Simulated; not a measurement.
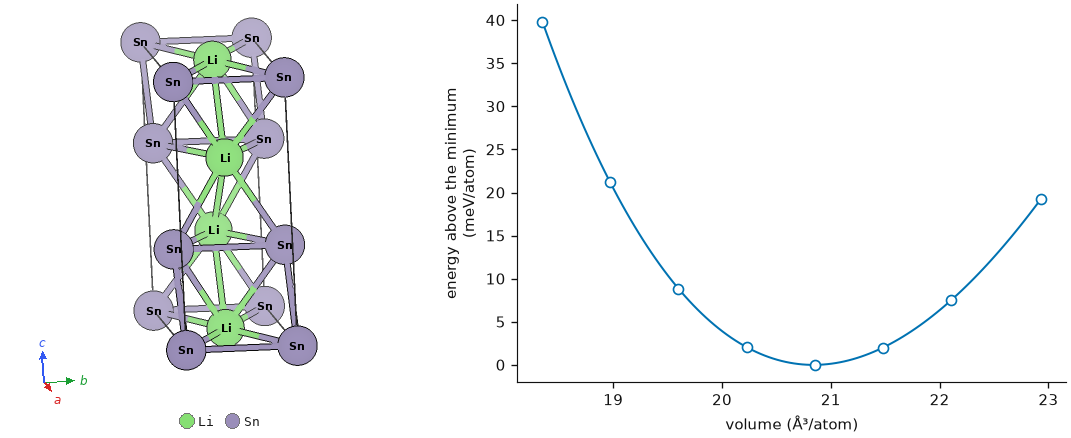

Plotted: energy above the minimum against volume for LiSn, space group P2/m (No. 10). The conventional cell is drawn beside the plot.

Structure:
```
CELL_PARAMETERS angstrom
5.16203 0.00000 -0.04842
0.00000 3.25270 0.00000
-2.00513 0.00000 7.46962
ATOMIC_POSITIONS crystal
Li 0.26242 0.50000 0.32883
Li 0.73758 0.50000 0.67117
Li 0.50000 0.50000 0.00000
Sn 0.24744 0.00000 0.66060
Sn 0.75256 0.00000 0.33940
Sn 0.00000 0.00000 0.00000
```

Method: third-order Birch-Murnaghan fit to density functional energies at scaled volumes of the given relaxed cell, shape and atoms relaxed at each volume (as far as symmetry leaves them free); energies count from the fitted minimum; plane waves with PAW datasets, Γ-centred k mesh. Level: PBE, no spin polarisation.

wave cutoff 420 eV; k mesh 8×12×6; occupations Gaussian; smearing width 0.1 eV.

From this curve and the settings, what does the calculation give for the pressure at the same points?

The pressure falls from 5.72 GPa at volume 18.348 Å³/atom to −2.72 GPa at 22.936 Å³/atom, and changes sign near 20.84 Å³/atom.

| volume (Å³/atom) | pressure (GPa) |
| --- | --- |
| 18.348 | 5.72 |
| 18.974 | 3.94 |
| 19.599 | 2.41 |
| 20.225 | 1.13 |
| 20.851 | −0.02 |
| 21.476 | −0.98 |
| 22.102 | −1.80 |
| 22.936 | −2.72 |

Wall-clock times with 6 atoms in the input, where recorded: PBE fixed-volume relaxation (7 runs), 2.9 to 3.6 min each; PBE cell relaxation, 5 min. They ran on one thread of Arm Neoverse V1. The times give a sense of scale, and aren't a controlled comparison. The hosts were shared, and the program was a development build.
